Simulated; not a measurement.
**La₂O₃: density, localisation and related maps**

Input

```
crystal:
  lattice:
    - [6.2667802772, 0.0, 0.0]
    - [-3.1333901386, 5.42719092, 0.0]
    - [0.0, 0.0, 3.299766]
  atoms:
    - { symbol: La, position: [0.6666666667, 0.3333333333, 0.5] }
    - { symbol: La, position: [0.3333333333, 0.6666666667, 0.5] }
    - { symbol: O, position: [0.50801399, 0.0, 0.0] }
    - { symbol: O, position: [0.0, 0.50801399, 0.0] }
    - { symbol: O, position: [0.49198601, 0.49198601, 0.0] }
hamiltonian:
  xc: revpbe
  pseudopotentials: { kind: paw }
  dispersion: d3bj
kpoints:
  mp_grid: { grid: [5, 5, 8] }
scf:
  occupations: { method: fermi_dirac, width: 0.05 }
output:
  forces: true
  stress: true
  eigenvalues: true
  write_density: true
  write_potential: true
  elf: true
  volumetric_format: npy
relax:
  f_tol: 0.01
  max_steps: 40
  cell: { stress_tol: 0.05 }
```

Command:

```sh
dft run input.yaml --threads 2 --pin off --max-ram 5632MiB --backend cpu --events-out ev --progress --plain --runs-dir out
```

Below, planes, directions and counts refer to the conventional cell (a = 6.33 Å, b = 6.33 Å, c = 3.29 Å, α = 90.00°, β = 90.00°, γ = 120.00°).

The fields are those of the relaxed geometry.

Space group P6/mmm (the run itself found P-62m); a cell that goes back to a database of computed crystals (as listed there, or changed since), not necessarily the ambient phase.

All numbers below come from Kohn-Sham DFT of a periodic cell, revPBE with D3(BJ), built-in PAW.

In a PAW calculation such maps are meaningful between the atoms, not at the nuclei.

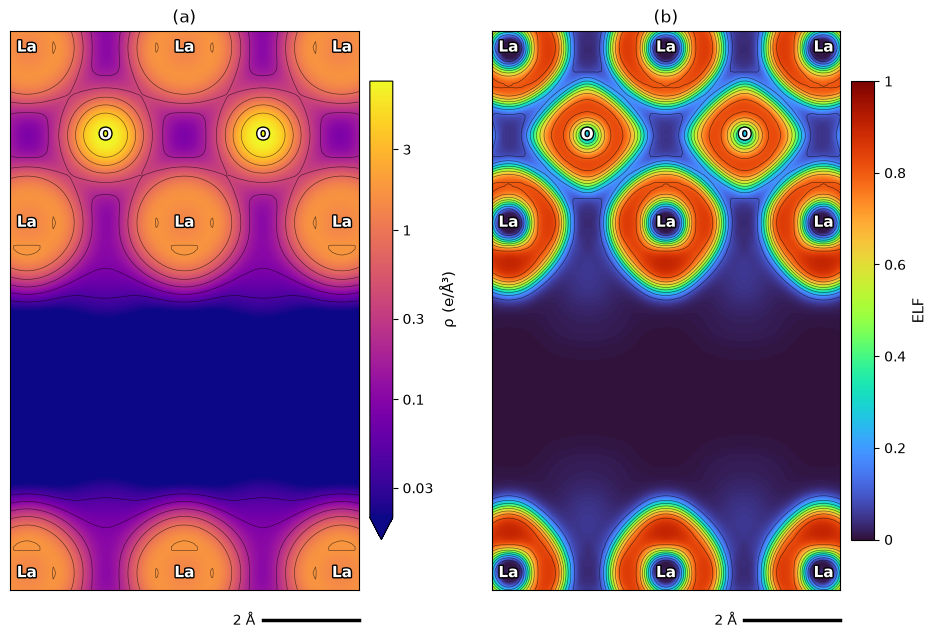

Figure 1. (a) valence pseudo-density; (b) electron localisation function on the (110) plane of the conventional cell.

Interpret the plot.

The section cuts through La and O sites.
La–O (2.46 Å): the density is about 0.43 e/Å³ at the midpoint; the ELF is about 0.25 at the midpoint: a closed-shell, largely ionic contact.
The density dies away to nearly zero in the voids.
The features right at La lie inside the PAW spheres, where the map follows smoothed inner orbitals and isn't to be read closely.

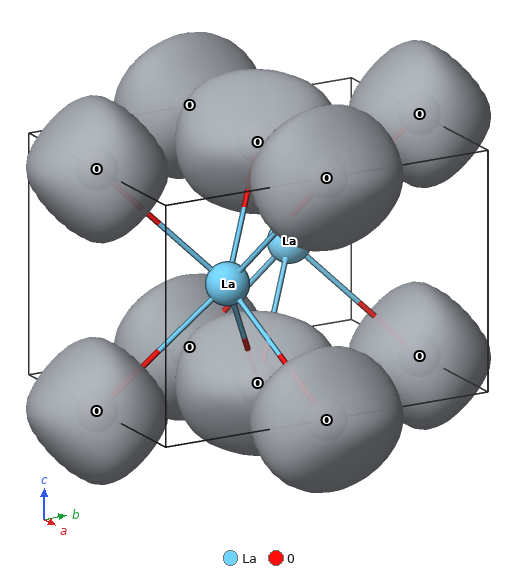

Figure 2. Isosurface of the ELF at 0.6 (grey), seen slightly off an axis. Only the valence region is drawn (cores and ρ < 0.01 e/Å³ removed). Sticks mark near contacts.

Describe the localisation domains.

The ELF exceeds this value in three regions wrapped around O (the valence shell of each), counted in one cell of 5 atoms. Regions shared between cells count once.

Metal or insulator at this level of theory?

It is gapped, with a Kohn–Sham gap of 1.7 eV on the k-point mesh (the band edges may lie off the mesh, which would make the gap smaller).

Run time: the revPBE+D3(BJ) cell relaxation behind this (5 atoms in its input) took 37 s on 2 threads of Intel Xeon at 2.7 GHz, with a peak memory of 0.44 GiB. The host was shared with other jobs. The program was a development build.
